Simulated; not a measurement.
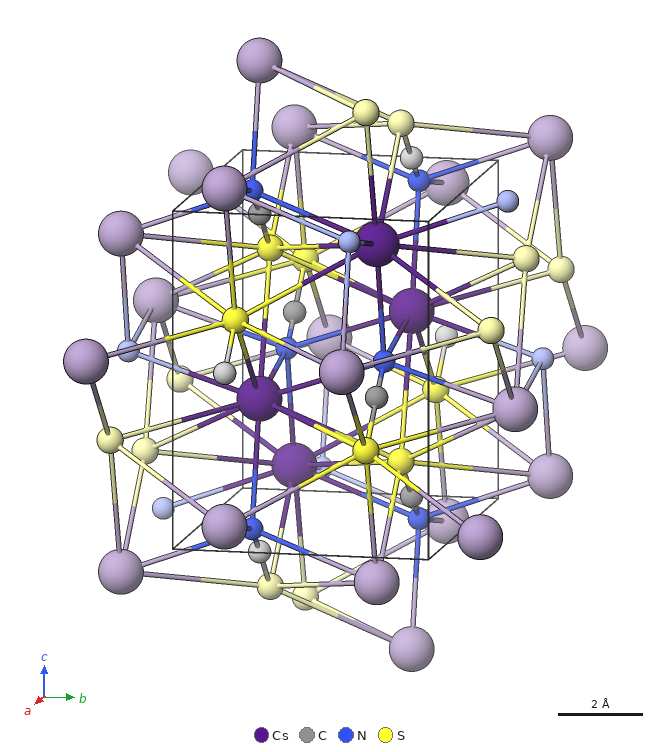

Structure drawing (ball-and-stick), viewed slightly off an axis. The conventional unit cell is drawn as a box. The first bonded neighbours in the surrounding cells are also shown, in fainter colours.

Cell dimensions are a = 7.915 Å, b = 6.282 Å, c = 8.266 Å, α = 90.00°, β = 90.00°, γ = 90.00°.

Bond cut-offs: C–N up to 1.71 Å, C–S up to 2.10 Å, Cs–N up to 3.96 Å, Cs–S up to 4.54 Å (cut-off distances).

The composition is CsCSN.

Question: Give the space group.

Answer: Pnma (No. 62), with Cs on 4c, C on 4c, N on 4c and S on 4c.

Question: Describe the environment of the C atoms.

Answer: Each C has one N and one S in a nearly linear arrangement (about 1.1 Å to N, 1.6 Å to S).

Question: What is the dimensionality of the bonded network?

Answer: With all bonds counted the structure is a three-dimensional framework. Leaving out the bonds to Cs, what remains is separate CSN groups.

The structure is a structure as deposited in the Crystallography Open Database, scaled to 97.6 % of the listed volume; no relaxation was done. The program was used for an electronic-structure calculation on it.

At this level of theory the cell isn't at rest (compressed, at 7 GPa and force components up to 6.5 eV/Å), so its distances can differ from those at equilibrium, the more so the softer the solid.

Run time: the run behind this (16 atoms in its input) needed 4.2 min of wall time on one thread (processor not recorded). The program was a development build.
